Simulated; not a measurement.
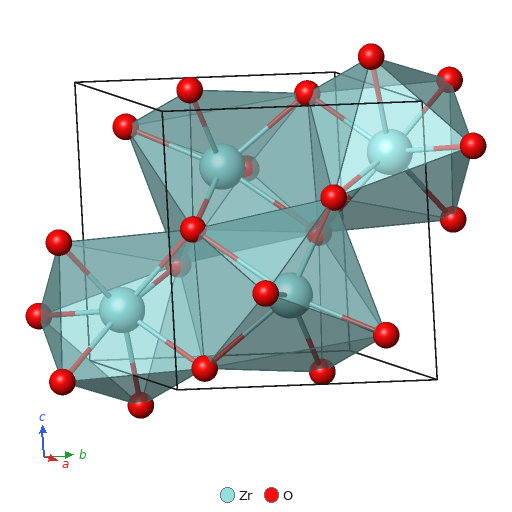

System: interstitial (added O) in ZrO₂. The picture shows the cell.

Structure:
```xyz
12
Lattice="5.1282 0.0000 -0.0074 0.0000 5.2113 0.0000 -0.8770 0.0000 5.2223" Properties=species:S:1:pos:R:3 pbc="T T T"
Zr    3.0133    4.9862    4.1234
Zr    3.4518    2.8308    1.5123
Zr    0.7994    2.3805    3.7026
Zr    1.2379    0.2251    1.0915
O    -0.3788    0.8515    4.3925
O     0.0597    1.7541    1.7813
O     2.8099    1.3430    0.1019
O     1.8798    3.9486    2.5018
O     2.3714    1.2627    2.7131
O     1.4413    3.8683    5.1130
O     4.1915    3.4572    3.4336
O     4.6300    4.3598    0.8224
```

Calculation: charge states of a point defect in a periodic supercell, each relaxed, energies over the elements' standard states with the Fermi level at the host's valence band top, point-charge and potential alignment terms added, no band filling term, levels over that top; plane waves with PAW datasets; energies extrapolated to zero smearing. Level: PBEsol, allowed.

- host atoms in supercell: 24
- wave cutoff: 420 eV
- k mesh: 2×2×2
- occupations: Gaussian
- smearing width: 0.01 eV
- k shift: (0.5, 0.5, 0.5) (mesh steps)
- start displacement: 0.06 Å
- defect kind: interstitial
- added element: O
- defect place: (0, 0, 0.5) (fraction of the host cell vector)
- host gap: 3.588 eV
- static dielectric xx yy zz: (23.22, 21.39, 17.04)

What does the calculation give for the formation energy of each charge state against the Fermi level?

The stable charge changes at 1.25 eV (0/−2) above the valence band top. Of the charges run, the lowest is 0 at the valence band top, −2 at mid-gap and −2 at the conduction band bottom, 3.59 eV higher. Charge −1 is never the lowest although its neighbours on both sides are, a negative-U behaviour. With the Fermi level at mid-gap the formation energy is 0.6 eV against the elements' standard states.

```json
{"charge": "0", "formation energy with the Fermi level at the valence band top (eV)": "1.69"}
{"charge": "-1", "formation energy with the Fermi level at the valence band top (eV)": "3.25"}
{"charge": "-2", "formation energy with the Fermi level at the valence band top (eV)": "4.19"}
```

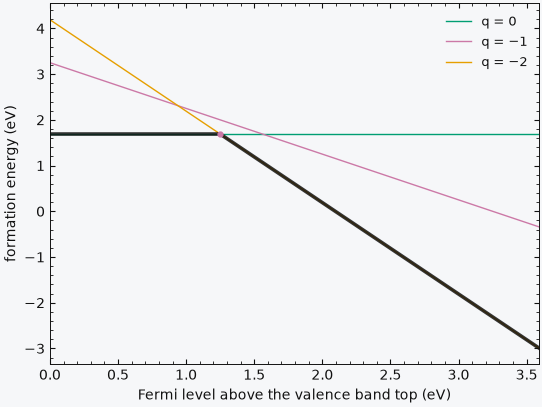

The thick line follows the lowest charge state; the axis spans the host's computed gap.

Limits of the calculation: charged cell in a neutralising background; coarse k mesh; potential alignment in doubt; random start near the defect, other minima possible; small supercell.

Wall times: PBEsol single point (24 atoms), 2.7 s; PBEsol relaxation (3 runs, 25 atoms), 71 s to 1.7 min each. They ran on 4 threads of Arm Neoverse V2. Launch command: `dft run input.yaml --threads 4 --pin off --max-ram 10240MiB --backend cpu --events-out ev --progress --plain --runs-dir out`. Each time covers all that its run computed. The machines were shared, so the times are rough. The program was a development build.
